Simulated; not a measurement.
## Run report: Rh, single-point calculation

Rh (P6₃/mmc, 2 atoms in the cell), computed with DFT r2SCAN, scalar-relativistic, plane waves, PAW, no spin polarisation.

The structure derives from a Materials Project entry. Figures and captions count atoms from 1; the log counts them from 0 in places.

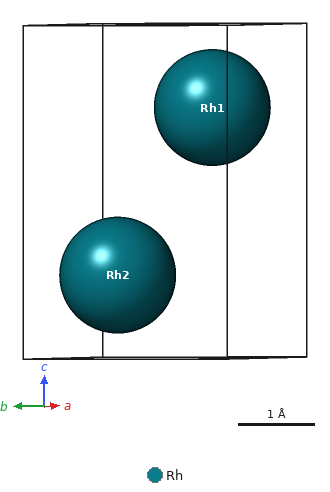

The input geometry (spheres-only view of the cell of the calculation, seen at an oblique angle; atoms are numbered from 1 in the order of the input). An atom can appear more than once, as a periodic image.

### Results in brief

| quantity | value |
| --- | --- |
| outcome | converged |
| space group (tolerance 0.01 Å) | P6₃/mmc (194) |
| electrons treated | 34 |
| free energy | −12830.4377 eV |
| Fermi energy | 21.188 eV |
| gap on the k-point mesh | none (metallic) |
| pressure | −9.64 GPa |
| largest force (length of the vector) | under 0.001 eV/Å |
| hardware | 1 thread of Intel Xeon (Sapphire Rapids), 32 GiB of memory available, shared host |
| wall time | 16 s |
| peak memory | 0.52 GiB |

### Notes

The cell is under a tension of 9.6 GPa at this level, so it is not at its volume of zero pressure.

### The input
```yaml
crystal:
  lattice:
    - [2.7309790422, 0.0, 0.0]
    - [-1.3654895211, 2.3650972278, 0.0]
    - [0.0, 0.0, 4.428489]
  atoms:
    - { symbol: Rh, position: [0.6666666667, 0.3333333333, 0.75] }
    - { symbol: Rh, position: [0.3333333333, 0.6666666667, 0.25] }
basis:
  ecutwfc: 500
kpoints:
  mp_grid: { grid: [18, 18, 12] }
hamiltonian:
  xc: r2scan
scf:
  occupations: { method: gaussian, width: 0.15 }
output:
  forces: true
  stress: true
  eigenvalues: true
  write_density: true
  write_potential: true
  elf: true
  volumetric_format: npy
```

Launch command:
```bash
dft run input.yaml --threads 1 --pin off --max-ram 2560MiB --backend cpu --events-out ev --progress --plain --runs-dir out
```

### Log
```
Engine: dft, x86_64-unknown-linux-gnu
Pseudopotentials: kind: paw
Pseudopotential: Rh, paw, valence charge 17, recommended cutoff 500 eV (meta_gga), Rh.paw
Functional definition: r2SCAN
  parameter k0 = 0.174
  parameter k1 = 0.065
  parameter a1 = 4.9479
  exchange = r2scan_x(k0 = k0, k1 = k1, a1 = a1)
  correlation = r2scan_c
Crystal: 2 atoms, lattice volume = 28.604 Å³
Basis set: ecut = 500 eV, 713 PW (Γ), exchange–correlation on 80×80×144 points (64 copies of the dense FFT grid, shifted against one another)
Bands: 21, of which v1, the nominal top of the filled ones, is band 17 counted from 1 (16 counted from 0)
Symmetry: 24 space group operations
Space group: P63/mmc (ITA 194), of the structure as read, at distance tolerance 3.1e-5 Å
k-points: 259 of 3888
Non-local potential: Rh, projectors of the file, l = 0: 3, l = 1: 2, l = 2: 2, l = 3: 1
PAW form: soft (Blöchl's): semilocal exchange-correlation on the pseudo side does not see the compensation charge
PAW frozen core: Rh, regenerated for the run's functional (the file was generated under x = pbe(κ = 0.804, μ = 0.2195149727645171), c = pbe(β = 0.06672455060314922))
PAW one-centre angular grid: Rh, 590 points (default); XC on 160 Gauss nodes
Initial density: superposition of atomic densities (neutral atoms: chi_scale 0, normalization atom), corrected by the library's trained network
Initial wavefunctions: pseudopotential atomic-orbital guess
Functional: x = r2scan, c = r2scan; τ floored in thin density (d = 2e-4 eV/Å³)
SCF iter   1: F=—  HF=-12830.415753 eV  |F-HF|=—  |Δ(HF+E_count)|=         —  Δρ=1.10e-2  dr2=8.28e-3  dr2_τ=1.10e-2  ethr=1.77e-3  ⟨swp⟩=4.9  Hψ=21546  notcnv=0
preconditioner: auto → none  [metal: Δε(μ)=0.001 eV  Ē_g=7.576 eV  σ=0.150 eV  W_gap=0.00  n_scr=8 (ndim 8)  ℏωp=29.5 eV  f_vac=0.000  D(μ)=3.35/eV (n_scr^D=42)  sad-step TF]
SCF iter   2: F=—  HF=-12830.435642 eV  |F-HF|=—  |Δ(HF+E_count)|=   1.99e-2  Δρ=6.53e-3  dr2=3.78e-3  dr2_τ=4.71e-4  ethr=2.44e-5  ⟨swp⟩=2.0  Hψ=9831  notcnv=0
SCF iter   3: F=—  HF=-12830.437883 eV  |F-HF|=—  |Δ(HF+E_count)|=   2.24e-3  Δρ=1.95e-3  dr2=9.98e-4  dr2_τ=1.22e-4  ethr=1.11e-5  ⟨swp⟩=2.0  Hψ=7855  notcnv=0
SCF iter   4: F=—  HF=-12830.437678 eV  |F-HF|=—  |Δ(HF+E_count)|=   2.05e-4  Δρ=3.95e-4  dr2=1.21e-5  dr2_τ=1.32e-5  ethr=2.94e-6  ⟨swp⟩=2.8  Hψ=9951  notcnv=0
SCF iter   5: F=—  HF=-12830.437710 eV  |F-HF|=—  |Δ(HF+E_count)|=   3.18e-5  Δρ=1.57e-4  dr2=2.05e-6  dr2_τ=5.45e-7  ethr=3.56e-8  ⟨swp⟩=2.6  Hψ=10054  notcnv=0
SCF iter   6: F=—  HF=-12830.437725 eV  |F-HF|=—  |Δ(HF+E_count)|=   1.51e-5  Δρ=2.73e-5  dr2=1.13e-7  dr2_τ=1.58e-8  ethr=6.02e-9  ⟨swp⟩=2.0  Hψ=9447  notcnv=0
SCF iter   7: F=-12830.437725 eV  HF=-12830.437725 eV  |F-HF|=6.18e-8  |Δ(HF+E_count)|=   1.49e-7  Δρ=1.18e-5  dr2=3.23e-8  dr2_τ=1.22e-9  ethr=2.94e-10  ⟨swp⟩=8.9  Hψ=36576  notcnv=0
SCF 1 converged in 7 iterations: F = -12830.437725 eV  dr2 = 3.23e-8
  greatest PAW one-centre occupation: 1.000 electrons in one spin orbital (limit 2), on the Rh atom at site 1 (counted from 0), in its partial waves of l = 0
SCF converged after 7 iterations
Free energy (F): -12830.437725 eV
Harris-Foulkes:  -12830.437725 eV  (|F-HF|=6.18e-8)
Internal energy: -12830.400257 eV  (E = F + TS)
E sigma→0 (E₀):  -12830.418991 eV
Entropy (-TS):   -0.037469 eV (-18.734 meV/atom)
Fermi energy:    21.188493 eV
--- Per-component energies (eV) ---
  E_band       = -236.953399
  E_kinetic    = 1143.883357
  E_local      = -3226.124633  (includes V_loc(G=0)·N_el)
  E_nonlocal   = 711.044837
  E_hartree    = 1133.954398
  E_xc         = -432.495119
  E_vxc        = -626.618558  (∫ρ·V_xc dr)
  E_paw        = -7208.425457  (= ΣΔE_a)
  E_vpaw       = -549.490644  (= ΣTr[D̂ρ^β])
  E_aug_tail   = 0.001376  (compensation charges beyond the density's cutoff)
  E_vtau       = 42.437052  (kinetic-family band-sum trace: ∫τ·v_τ [+ j·A + Jᵃ·Aᵃ] dr)
  E_ewald      = -4951.499097
  E_core_change = -0.739919  (= ΣΔE_core)
  E_smearing   = -0.037469  (= −TS)
  E_closure    = 0.000000  (closes the sum)
  Σ components = -12830.437725   (vs F -12830.437725, Δ=0.00e0)
--- Forces (eV/Å), atoms counted from 1 ---
  atom   1  Rh    -0.00000000     0.00000000    -0.00000000
  atom   2  Rh     0.00000000    -0.00000000     0.00000000
  max |Σ_I F_I| component: 2.31e-18 eV/Å
--- Stress (GPa, compression-positive) ---
       -9.059476      -0.000000      -0.000000
       -0.000000      -9.059476      -0.000000
       -0.000000      -0.000000     -10.806358
  P = ⅓ Tr σ = -9.6418 GPa (-96.418 kbar)
--- Band table (eV; the first three rows and the last of 259) ---
  k-point 0: bands = ["-59.9022", "-59.7952", "-27.2908", "-26.6865", "-26.6865", "-26.6008", "-26.5881", "-26.5881", "13.2375", "15.1094", "18.1433", "18.2353", "18.2353", "18.7314", "18.7314", "19.3281", "19.3281", "21.3180", "21.3180", "22.1007", "29.8457"]
  k-point 1: bands = ["-59.9004", "-59.7971", "-27.2794", "-26.6849", "-26.6849", "-26.6130", "-26.5898", "-26.5898", "13.3090", "15.1284", "18.1160", "18.2026", "18.2026", "18.6996", "18.6996", "19.4064", "19.4064", "21.3139", "21.3139", "21.8127", "30.2225"]
  k-point 2: bands = ["-59.8951", "-59.8024", "-27.2459", "-26.6800", "-26.6800", "-26.6485", "-26.5947", "-26.5947", "13.5189", "15.1803", "18.0411", "18.1338", "18.1338", "18.6122", "18.6122", "19.6089", "19.6089", "21.0925", "21.2942", "21.2942", "31.2086"]
  k-point 258: bands = ["-59.7736", "-59.7736", "-27.1379", "-27.1379", "-26.9896", "-26.9896", "-26.7228", "-26.7228", "16.4544", "16.4544", "17.0275", "17.0275", "18.1216", "18.1216", "19.3740", "19.3740", "21.3941", "21.3941", "28.8609", "28.8609", "30.9503"]
```

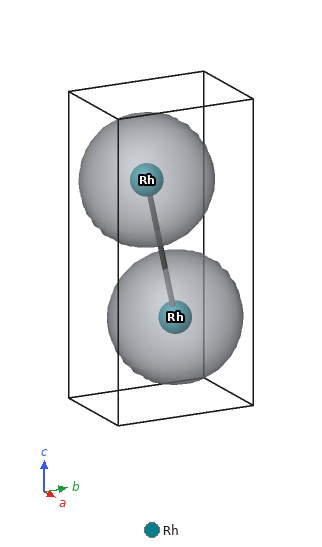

Isosurface of the valence charge density (pseudo) at 0.8 e/Å³ (grey), seen slightly off an axis. Sticks mark near contacts. The outline is the cell set on symmetry axes. At this value the density breaks into separate islands; it holds about 80 % of the electrons treated as valence (semicore included). It is pinched off along the Rh–Rh (2.72 Å) contacts. On the grid the lowest density along these lines, outside the cores, is 0.35 e/Å³ (Rh–Rh, 2.72 Å). In a PAW calculation such maps are meaningful between the atoms, not at the nuclei.

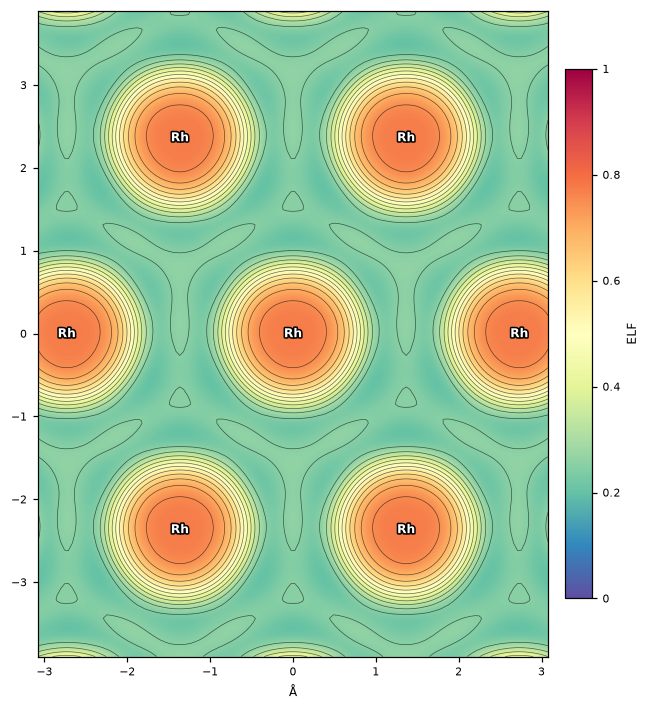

ELF on the (001) plane of the conventional cell. Atoms in the plane: Rh. Rh–Rh (2.73 Å): the ELF is about 0.25 at the midpoint; no shared electron pair. The strong features right at Rh lie inside the PAW spheres (semicore, d or f shells) and say nothing about bonding.

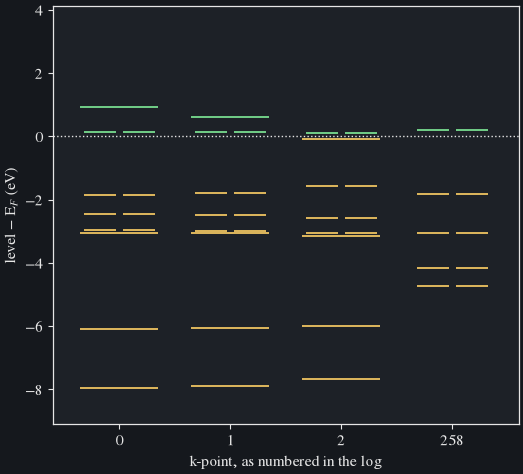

Kohn–Sham levels near the Fermi level (dotted) at the few k-points that the log prints; levels within 0.02 eV of each other stand side by side. The system is metallic on the full mesh.
